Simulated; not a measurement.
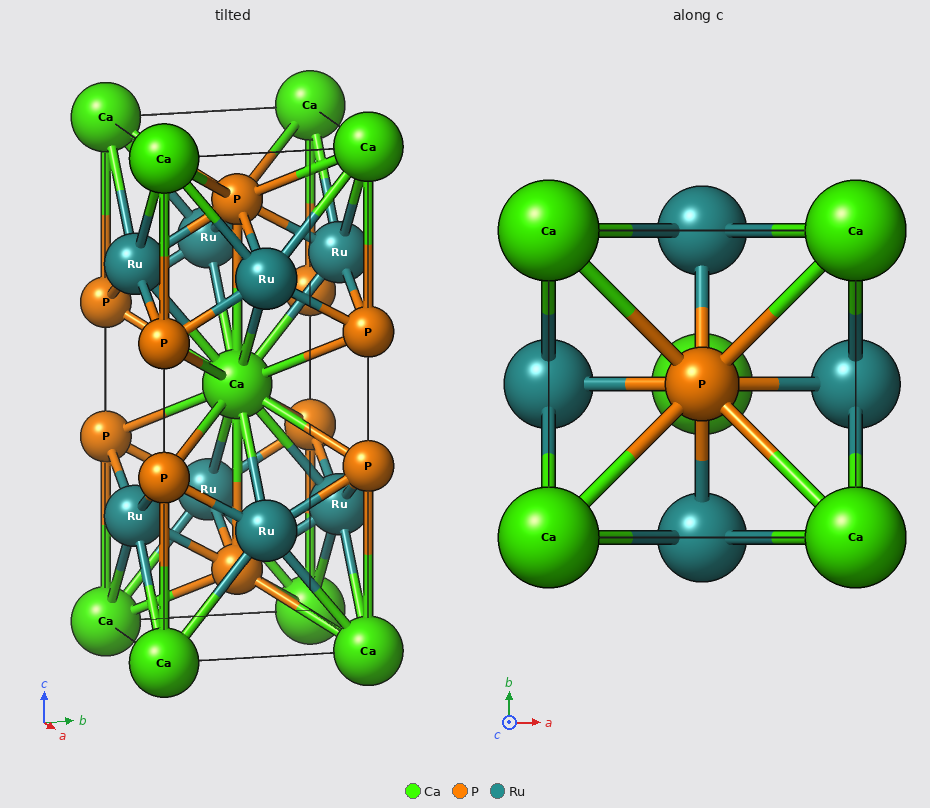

Drawn in the ball-and-stick manner and seen slightly off an axis and along the c axis. Lines trace the edges of the conventional unit cell.

CaP₂Ru₂, ThCr₂Si₂ type, space group I4/mmm (No. 139), a = 4.070 Å, b = 4.070 Å, c = 9.861 Å, α = 90.00°, β = 90.00°, γ = 90.00°. The initial geometry was a structure listed in the Materials Project. Earlier steps of the study may have refined or changed the cell and positions. A calculation with the program used it as input.

This one geometry was computed with an electronic-structure code (DFT, plane waves, PAW) at four levels of theory: r2SCAN, LDA, PBE and PBE with spin-orbit coupling.

Q: Which level gives the highest pressure at this volume, and what does that say about its equilibrium volume?

A: Highest: PBE (0.0 GPa) and PBE with spin-orbit coupling (0.0 GPa), which points to the largest equilibrium volume. Lowest, with the smallest volume: LDA (-8.7 GPa). Levels within 0.5 GPa of each other can't be told apart.

Q: How does the band gap change with the level of theory?

A: All levels give a metal.

Q: Collect the results in a table.

A:
| level | cutoff (eV) | k-mesh of the run's cell | gap (eV) | pressure (GPa) |
| --- | --- | --- | --- | --- |
| r2SCAN | 500 | 12×12×12 | metal | -2.9 |
| LDA | 420 | 12×12×12 | metal | -8.7 |
| PBE | 420 | 12×12×12 | metal | 0.0 |
| PBE with spin-orbit coupling | 420 | 12×12×12 | metal | 0.0 |

Gaps are taken on the k-mesh or band path of each run.

Wall times with 5 atoms in the input: LDA single point, 71 s; PBE single point, 75 s; r2SCAN single point, 1.9 min; PBE single point with spin-orbit coupling, 3.3 min. They ran on 2 threads of Arm Neoverse V1. Launch command: `dft run input.yaml --threads 2 --pin off --max-ram 5120MiB --backend cpu --events-out ev --progress --plain --runs-dir out`. Each time covers all that its run computed. The hosts were shared, and the program was a development build.
